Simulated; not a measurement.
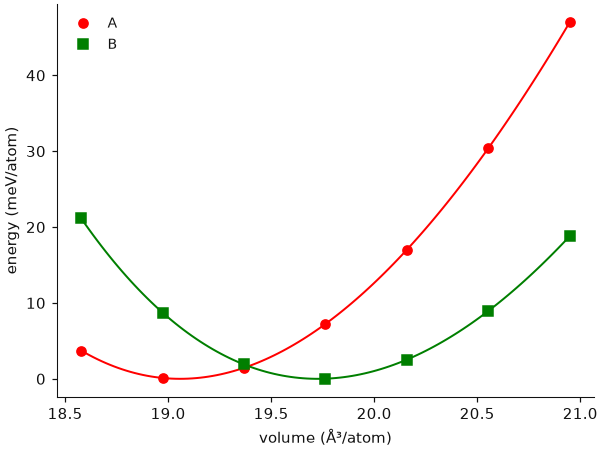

The figure compares two calculations of the energy against volume, each curve from its own zero. The first is for As, space group Pm-3m (No. 221).

The cell holds 1 atom.

Calculation: plane-wave DFT, no spin polarisation; energies at scaled volumes of the given cell, shape and fractions fixed, counted from the fit's minimum, third-order Birch-Murnaghan fit. Level: LDA.

k mesh 10×10×10; occupations Fermi–Dirac; smearing width 0.05 eV; potentials built-in PAW; wave cutoff 420 eV; density cutoff 1680 eV.

In the second, the level changes from LDA to r2SCAN. The second calculation uses wave cutoff 500.0 eV.

> Which of A and B is the second calculation, and what did the change do?

B. The equilibrium volume rises from 19.06 to 19.73 Å³/atom (+3.5 %) and the bulk modulus falls from 94.5 to 89.8 GPa (−5.0 %).

V0 and the bulk modulus come from third-order Birch–Murnaghan fits.

Time and hardware: 16 timed runs behind this took 3.3 to 48 s of wall time each (median 6 s), on 2 threads of Intel Xeon at 2.5 GHz (Skylake/Cascade Lake). The hosts were shared with other jobs. The program was a development build.
